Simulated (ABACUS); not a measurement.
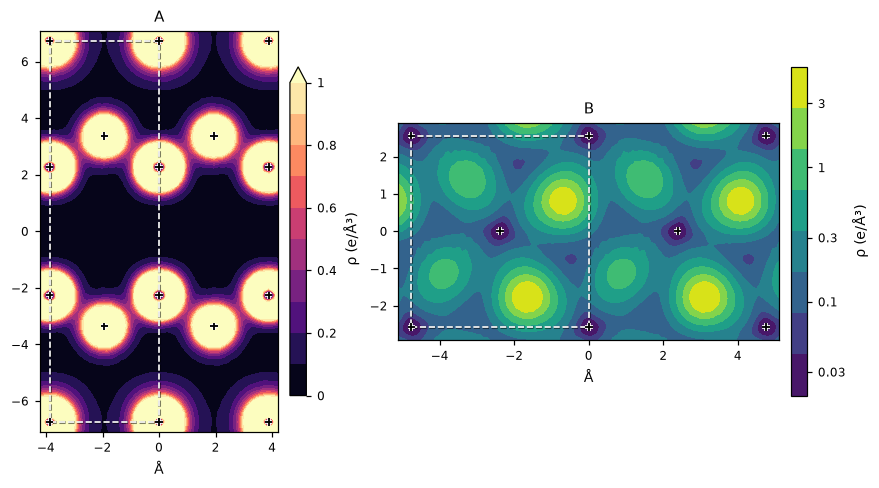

The valence electron density of 2 systems, each on a plane through atoms (crosses mark nuclei in the plane).

Level of theory: ABACUS 3.10.1, Kohn-Sham DFT of a periodic cell, PBE, PseudoDojo NC SR 0.4.1 PBE standard.

System 1: Al2O3, the (101) plane of the conventional cell. Space group P1; changed on purpose from its base cell (atoms moved at random by about 0.05 A); not relaxed (largest force 1.3 eV/Å); computed pressure about 7 GPa in this cell.

```
Al O
1.0
    -2.38025    4.12271    0.00000
     2.38025    4.12271    0.00000
     0.00000    2.74848   -4.33187
Al O
4 6
Cartesian
  -0.0205 8.2354 -1.9298
  0.0017 5.4823 -0.2313
  0.0072 2.7836 -2.3978
  -0.0008 5.4788 -4.0683
  -1.6245 5.3932 -3.2620
  0.7295 6.9980 -3.1912
  0.9547 4.1175 -3.1970
  1.5858 5.5696 -1.1092
  -0.7465 3.9729 -1.0831
  -0.9627 6.8751 -1.0652
```

System 2: Y2BiO2, the (010) plane of the conventional cell. Space group I4/mmm; a structure from a database of computed crystals, not necessarily the ambient phase.

Question: Match each panel to its system.

Answer: Panel A is system 2, Y2BiO2: the plane holds Bi, Y and O. Y–O (2.23 Å): the density is about 0.49 e/Å³ at the midpoint. Panel B is system 1, Al2O3: the plane holds Al.

Of two timed runs behind this (PBE single point; inputs of 5 to 10 atoms), the shorter needed 5.1 min of wall time and the longer 7.4 min, on 4 MPI ranks of Intel Xeon Platinum 8488C (Sapphire Rapids). Launch command: `OMP_NUM_THREADS=1 mpirun -np 4 abacus > log`. The hosts were shared with other jobs.
